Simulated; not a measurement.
**Two runs on GaN**

System: GaN (Cm, 8 atoms in the cell).
Method of the first run: DFT, LDA, dispersion d3bjatm, plane waves, PAW, PAW set soft_1, no spin polarisation.

The structure derives from an entry of the Crystallography Open Database. Text and figures count atoms from 1; the logs count them from 0 in places.

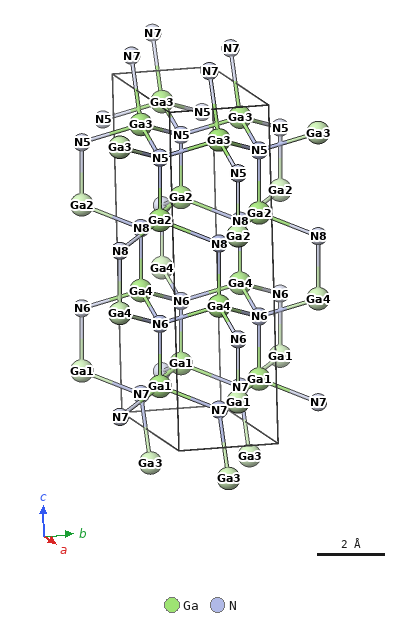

**Figure 1.** The structure as given in the input (ball-and-stick view of the cell 2 times as large as that of the calculation, set on its symmetry axes, seen slightly off an axis; neighbours outside the cell are drawn fainter; atoms are numbered from 1 in the order of the input).

## Input, the first run
```yaml
crystal:
  lattice:
    - [-1.5757883556, -2.729345494, 0.0]
    - [1.5757883557, -2.7293454939, 0.0]
    - [0.7878941779, -3.1842364096, 10.2764963267]
  atoms:
    - { symbol: Ga, position: [0.6147002086, 0.5367505216, 0.1558993741] }
    - { symbol: Ga, position: [0.448033542, 0.1200838549, 0.6558993741] }
    - { symbol: Ga, position: [0.0313668753, -0.4215828118, 0.9058993741] }
    - { symbol: Ga, position: [0.198033542, -0.0049161451, 0.4058993741] }
    - { symbol: "N", position: [0.3852997914, -0.0367505216, 0.8441006259] }
    - { symbol: "N", position: [0.551966458, 0.3799161451, 0.3441006259] }
    - { symbol: "N", position: [0.301966458, 0.2549161451, 0.0941006259] }
    - { symbol: "N", position: [0.1352997914, -0.1617505216, 0.5941006259] }
basis:
  ecutwfc: 520.0
kpoints:
  mp_grid: { grid: [10, 10, 3] }
hamiltonian:
  xc: lda
  pseudopotentials: { kind: paw, paw: { folder: soft_1 } }
  dispersion: d3bjatm
scf:
  occupations: { method: gaussian, width: 0.05 }
  initial_density: { chi_scale: 0.3 }
output:
  forces: true
  eigenvalues: true
  stress: true
```

Launched with:
```bash
dft run input.yaml --threads 2 --pin off --max-ram 4096MiB --backend cpu --events-out ev --progress --plain --runs-dir out
```

Hardware: 2 threads of Arm Neoverse N1, 98 GiB of memory available, shared host.

## Output, shortened to warnings, some set-up lines, iterations and results (the first run)
```
Warning: [file] the record states the generating functional pbe (its physics header spells it `PBE`), which answers neither for hamiltonian.xc's functional nor for the lda family's — results may be inconsistent (PPs are generated against a specific XC)
Warning: [file] the record states the generating functional pbe (its physics header spells it `PBE`), which answers neither for hamiltonian.xc's functional nor for the lda family's — results may be inconsistent (PPs are generated against a specific XC)
Warning: crystal.symmetry: narrowed to the stabiliser of the k-point mesh — unitary ops 2 → 1; excluded 1 operation that carries a point of the 10×10×3 mesh (shift [0, 0, 0]) off the mesh (the run samples exactly the mesh kpoints.mp_grid names, as under crystal.symmetry.detect: false, and its converged state has the mesh's symmetry, not the crystal's; ε∞, the Born charges and the force constants …
Warning: the engine holds no damping parameters fitted to this dispersion correction and functional, so the run takes those fitted to pbe (hamiltonian.dispersion, under Limitations)
Basis set: ecut = 520 eV, 2359 PW (Γ)
Symmetry: 1 space group operations
k-points: 152 of 300 (time reversal used)
Initial density: superposition of atomic densities (chi_scale 0.3, normalization cell, long waves kept (reshape's long-wave potential 0.00 eV rms))
[...]
SCF iter   1: F=—  HF=-16335.238804 eV  |F-HF|=—  |Δ(HF+E_count)|=         —  Δρ=1.49e-1  dr2=1.38e1  ethr=3.10e-3  ⟨swp⟩=6.0  Hψ=25082  notcnv=0  defer=12
SCF iter   2: F=—  HF=-16330.947650 eV  |F-HF|=—  |Δ(HF+E_count)|=    4.29e0  Δρ=5.39e-2  dr2=2.04e0  ethr=3.10e-3  ⟨swp⟩=3.0  Hψ=14786  notcnv=0  defer=509
SCF iter   3: F=—  HF=-16329.814047 eV  |F-HF|=—  |Δ(HF+E_count)|=    1.13e0  Δρ=2.06e-2  dr2=3.55e-1  ethr=2.83e-3  ⟨swp⟩=2.0  Hψ=12248  notcnv=0  defer=509
SCF iter   4: F=—  HF=-16329.653084 eV  |F-HF|=—  |Δ(HF+E_count)|=   1.61e-1  Δρ=7.23e-3  dr2=3.24e-2  ethr=4.93e-4  ⟨swp⟩=2.3  Hψ=12315  notcnv=0  defer=509
SCF iter   5: F=—  HF=-16329.674113 eV  |F-HF|=—  |Δ(HF+E_count)|=   2.10e-2  Δρ=1.75e-3  dr2=3.09e-3  ethr=4.50e-5  ⟨swp⟩=2.0  Hψ=12333  notcnv=0  defer=357
SCF iter   6: F=—  HF=-16329.673616 eV  |F-HF|=—  |Δ(HF+E_count)|=   4.97e-4  Δρ=4.01e-4  dr2=1.06e-4  ethr=4.29e-6  ⟨swp⟩=2.0  Hψ=11625  notcnv=0  defer=357
SCF iter   7: F=—  HF=-16329.673622 eV  |F-HF|=—  |Δ(HF+E_count)|=   6.43e-6  Δρ=2.58e-4  dr2=3.59e-5  ethr=1.48e-7  ⟨swp⟩=2.0  Hψ=11651  notcnv=0  defer=357
SCF iter   8: F=—  HF=-16329.673596 eV  |F-HF|=—  |Δ(HF+E_count)|=   2.60e-5  Δρ=5.49e-5  dr2=2.09e-6  ethr=4.99e-8  ⟨swp⟩=2.0  Hψ=11829  notcnv=0  defer=357
SCF iter   9: F=-16329.673596 eV  HF=-16329.673596 eV  |F-HF|=4.85e-8  |Δ(HF+E_count)|=   2.79e-7  Δρ=9.96e-6  dr2=8.45e-8  ethr=1.39e-10  ⟨swp⟩=9.9  Hψ=34088  notcnv=0
SCF 1 converged in 9 iterations: F = -16329.673596 eV  dr2 = 8.45e-8
SCF converged after 9 iterations
Free energy (F): -16329.673596 eV
Harris-Foulkes:  -16329.673596 eV  (|F-HF|=4.85e-8)
Internal energy: -16329.673596 eV  (E = F + TS)
E sigma→0 (E₀):  -16329.673596 eV
Fermi energy:    10.844262 eV
--- Per-component energies (eV) ---
  E_band       = -19.736708
  E_kinetic    = 965.276287
  E_local      = -5549.722850  (includes V_loc(G=0)·N_el)
  E_nonlocal   = -206.064630
  E_hartree    = 3528.338015
  E_xc         = -486.769468
  E_vxc        = -524.975569  (∫ρ·V_xc dr)
  E_paw        = -8157.955045  (= ΣΔE_a)
  E_vpaw       = -1760.929187  (= ΣTr[D̂ρ^β])
  E_aug_tail   = -0.000101  (compensation charges beyond the density's cutoff)
  E_ewald      = -6428.051132
  E_disp       = -1.958773  (pairwise vdW)
  E_core_change = 7.234102  (= ΣΔE_core)
  E_smearing   = -0.000000  (= −TS)
  E_closure    = -0.000000  (closes the sum)
  Σ components = -16329.673596   (vs F -16329.673596, Δ=0.00e0)
--- Forces (eV/Å), atoms counted from 1 ---
  atom   1  Ga     0.35988971     0.20778769     0.32612691
  atom   2  Ga    -0.02898279    -0.01672671    -0.15476760
  atom   3  Ga    -1.05764351    -0.61063039     0.35363289
  atom   4  Ga     0.01456940     0.00841477    -0.14801415
  atom   5  N     -0.05482041    -0.03164630     0.04497710
  atom   6  N      0.02950338     0.01702603     0.16693240
  atom   7  N      0.73129318     0.42220573    -0.70154152
  atom   8  N      0.00619413     0.00357155     0.11263279
  max |Σ_I F_I| component: 2.12e-5 eV/Å
--- Stress (GPa, compression-positive) ---
       -6.474667      -2.230072       4.749609
       -2.230072      -3.899600       2.741921
        4.749609       2.741921      -3.354261
  P = ⅓ Tr σ = -4.5762 GPa (-45.762 kbar)
```

For the second run the input was changed thus:
```diff
-  dispersion: d3bjatm
-  initial_density: { chi_scale: 0.3 }
```

What does this change do to the results?

The total energies belong to different models, so their difference says nothing on which is more stable or more accurate. The pressure goes from −4.58 to −1.16 GPa. The dispersion correction adds attraction between all atoms, which pulls the cell inwards and lowers the pressure. The SCF takes 10 iterations against 9.

## Output, shortened to warnings, some set-up lines, iterations and results (the second run)
```
Warning: [file] the record states the generating functional pbe (its physics header spells it `PBE`), which answers neither for hamiltonian.xc's functional nor for the lda family's — results may be inconsistent (PPs are generated against a specific XC)
Warning: [file] the record states the generating functional pbe (its physics header spells it `PBE`), which answers neither for hamiltonian.xc's functional nor for the lda family's — results may be inconsistent (PPs are generated against a specific XC)
Warning: crystal.symmetry: narrowed to the stabiliser of the k-point mesh — unitary ops 2 → 1; excluded 1 operation that carries a point of the 10×10×3 mesh (shift [0, 0, 0]) off the mesh (the run samples exactly the mesh kpoints.mp_grid names, as under crystal.symmetry.detect: false, and its converged state has the mesh's symmetry, not the crystal's; ε∞, the Born charges and the force constants …
Basis set: ecut = 520 eV, 2359 PW (Γ)
Symmetry: 1 space group operations
k-points: 152 of 300 (time reversal used)
Initial density: superposition of atomic densities (chi_scale 0.1, normalization cell, long waves kept (reshape's long-wave potential 0.00 eV rms))
[...]
SCF iter   1: F=—  HF=-16330.225895 eV  |F-HF|=—  |Δ(HF+E_count)|=         —  Δρ=1.06e-1  dr2=8.67e0  ethr=3.10e-3  ⟨swp⟩=5.6  Hψ=22987  notcnv=0  defer=7
SCF iter   2: F=—  HF=-16328.023978 eV  |F-HF|=—  |Δ(HF+E_count)|=    2.20e0  Δρ=4.51e-2  dr2=9.73e-1  ethr=3.10e-3  ⟨swp⟩=2.6  Hψ=14332  notcnv=0  defer=509
SCF iter   3: F=—  HF=-16327.781114 eV  |F-HF|=—  |Δ(HF+E_count)|=   2.43e-1  Δρ=1.70e-2  dr2=1.88e-1  ethr=1.35e-3  ⟨swp⟩=2.0  Hψ=6922  notcnv=0  defer=509
SCF iter   4: F=—  HF=-16327.718777 eV  |F-HF|=—  |Δ(HF+E_count)|=   6.23e-2  Δρ=2.87e-3  dr2=8.77e-3  ethr=2.62e-4  ⟨swp⟩=2.8  Hψ=12212  notcnv=0  defer=509
SCF iter   5: F=—  HF=-16327.714136 eV  |F-HF|=—  |Δ(HF+E_count)|=   4.64e-3  Δρ=2.43e-3  dr2=3.00e-3  ethr=1.22e-5  ⟨swp⟩=2.0  Hψ=12347  notcnv=0  defer=357
SCF iter   6: F=—  HF=-16327.714825 eV  |F-HF|=—  |Δ(HF+E_count)|=   6.89e-4  Δρ=4.89e-4  dr2=1.93e-4  ethr=4.17e-6  ⟨swp⟩=2.0  Hψ=8670  notcnv=0  defer=357
SCF iter   7: F=—  HF=-16327.714825 eV  |F-HF|=—  |Δ(HF+E_count)|=   4.96e-7  Δρ=1.52e-4  dr2=2.08e-5  ethr=2.68e-7  ⟨swp⟩=2.0  Hψ=11472  notcnv=0  defer=357
SCF iter   8: F=—  HF=-16327.714823 eV  |F-HF|=—  |Δ(HF+E_count)|=   1.62e-6  Δρ=4.60e-5  dr2=1.51e-6  ethr=2.89e-8  ⟨swp⟩=2.0  Hψ=11543  notcnv=0  defer=357
SCF iter   9: F=—  HF=-16327.714824 eV  |F-HF|=—  |Δ(HF+E_count)|=   3.45e-7  Δρ=1.30e-5  dr2=1.39e-7  ethr=2.10e-9  ⟨swp⟩=2.0  Hψ=11195  notcnv=0  defer=357
SCF iter  10: F=-16327.714823 eV  HF=-16327.714824 eV  |F-HF|=5.55e-8  |Δ(HF+E_count)|=   2.07e-8  Δρ=6.87e-6  dr2=3.80e-8  ethr=1.39e-10  ⟨swp⟩=10.2  Hψ=28055  notcnv=0
SCF 1 converged in 10 iterations: F = -16327.714823 eV  dr2 = 3.80e-8
SCF converged after 10 iterations
Free energy (F): -16327.714823 eV
Harris-Foulkes:  -16327.714824 eV  (|F-HF|=5.55e-8)
Internal energy: -16327.714823 eV  (E = F + TS)
E sigma→0 (E₀):  -16327.714823 eV
Fermi energy:    10.844342 eV
--- Per-component energies (eV) ---
  E_band       = -19.738780
  E_kinetic    = 965.273919
  E_local      = -5549.722580  (includes V_loc(G=0)·N_el)
  E_nonlocal   = -206.065867
  E_hartree    = 3528.340378
  E_xc         = -486.769119
  E_vxc        = -524.975091  (∫ρ·V_xc dr)
  E_paw        = -8157.954424  (= ΣΔE_a)
  E_vpaw       = -1760.930936  (= ΣTr[D̂ρ^β])
  E_aug_tail   = -0.000101  (compensation charges beyond the density's cutoff)
  E_ewald      = -6428.051132
  E_core_change = 7.234102  (= ΣΔE_core)
  E_smearing   = -0.000000  (= −TS)
  E_closure    = -0.000000  (closes the sum)
  Σ components = -16327.714823   (vs F -16327.714823, Δ=0.00e0)
--- Forces (eV/Å), atoms counted from 1 ---
  atom   1  Ga     0.36248861     0.20928820     0.32624194
  atom   2  Ga    -0.02902525    -0.01675127    -0.15529513
  atom   3  Ga    -1.05775031    -0.61069201     0.35529269
  atom   4  Ga     0.01460797     0.00843705    -0.14856330
  atom   5  N     -0.05547587    -0.03202472     0.04536381
  atom   6  N      0.02951637     0.01703355     0.16749670
  atom   7  N      0.72944684     0.42113975    -0.70369521
  atom   8  N      0.00620081     0.00357542     0.11320777
  max |Σ_I F_I| component: 4.93e-5 eV/Å
--- Stress (GPa, compression-positive) ---
       -3.042852      -2.226094       4.756635
       -2.226094      -0.472378       2.745977
        4.756635       2.745977       0.043488
  P = ⅓ Tr σ = -1.1572 GPa (-11.572 kbar)
```

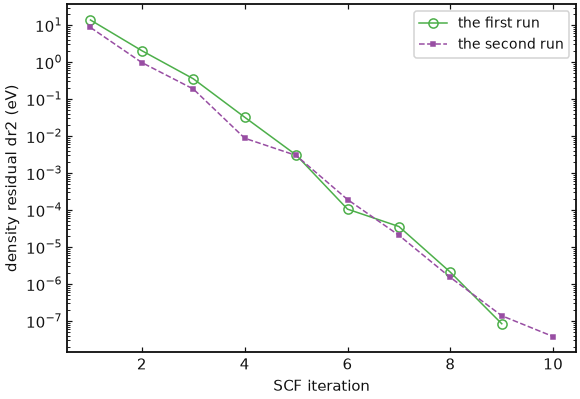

**Figure 2.** Convergence of the two runs: density residual dr2 against the SCF iteration. The first run takes 9 iterations in all, and the second run takes 10.

## The two runs side by side

| quantity | the first run | the second run |
| --- | --- | --- |
| outcome | converged | converged |
| free energy per atom (eV) | −2041.2092 | −2040.9644 |
| gap on the mesh (eV) | 1.75 | 1.75 |
| pressure (GPa) | −4.58 | −1.16 |
| largest force (eV/Å) | 1.271 | 1.272 |
| SCF iterations | 9 | 10 |
| irreducible k-points | 152 | 152 |
| plane waves at Γ | 2359 | 2359 |
| wall time (shared host) | 84 s | 81 s |

For the first run: Warnings: the PAW datasets were made with another functional; the k-point mesh lowers the symmetry that the run can use; the dispersion correction has no parameters fitted for this combination and takes those fitted for PBE. For the second run: Warnings: the PAW datasets were made with another functional; the k-point mesh lowers the symmetry that the run can use.
